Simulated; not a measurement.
```
Ga N P As
1.0
    -3.97633    4.59147    6.49807
    -1.98816   -5.73934    6.49807
     5.96449    1.14787    6.49807
Ga N P As
14 1 6 7
Direct
  0.99722 0.99784 0.99784
  0.14543 0.56860 0.27941
  0.56796 0.27938 0.14606
  0.70021 0.82723 0.45224
  0.27877 0.14606 0.56860
  0.45163 0.70083 0.82722
  0.82660 0.45227 0.70084
  0.51818 0.51879 0.51882
  0.64397 0.07462 0.79168
  0.07402 0.79167 0.64457
  0.21410 0.35932 0.92730
  0.79108 0.64452 0.07465
  0.92672 0.21469 0.35933
  0.35872 0.92730 0.21470
  0.62445 0.62508 0.62509
  0.76561 0.20464 0.90752
  0.20400 0.90753 0.76622
  0.34414 0.48157 0.04459
  0.90689 0.76623 0.20464
  0.04394 0.34478 0.48159
  0.48095 0.04457 0.34478
  0.12400 0.12460 0.12460
  0.27426 0.69285 0.41526
  0.69224 0.41522 0.27490
  0.83353 0.97683 0.55647
  0.41466 0.27485 0.69285
  0.55588 0.83412 0.97685
  0.97625 0.55647 0.83414
```

Method: DFT PBE, scalar-relativistic, plane waves, PAW.

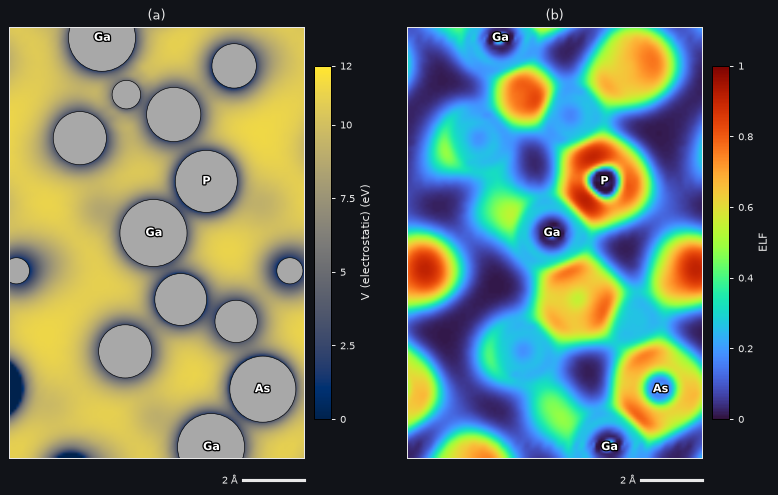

Ga14As7P6N (cell with a defect). (a) electrostatic potential energy of an electron; (b) electron localisation function on the (011̄) plane of the calculation cell. Grey discs cover the atomic cores in the potential map.

Core electrons are frozen (PAW), and the valence fields are smoothed inside the atomic spheres.

**What do the fields say about this system?**

Atoms in the plane: Ga, P and As. Atoms just off the plane (Ga, 0.6 Å away, N, 0.7 Å away, P, 0.9 Å away and As, 0.7 Å away) can leave unmarked features too. Ga–P (2.40 Å): the ELF peaks at about 0.90 in the valence shell of P, 0.9 Å from its nucleus, and is about 0.75 at the midpoint. Ga–As (2.53 Å): the ELF peaks at about 0.80 between the atoms, as expected for localised, covalent bonding. Outside the cores the potential energy rises away from the atoms and is highest about 2.3 Å from the nearest atoms; its zero is arbitrary.

The PBE relaxation behind this (28 atoms in its input) took 3.2 min of wall time on 4 threads of Arm Neoverse V2, with a peak memory of 2.4 GiB. The command was `dft run input.yaml --threads 4 --pin off --max-ram 10240MiB --backend cpu --events-out ev --progress --plain --runs-dir out`. The host was shared, and the program was a development build.
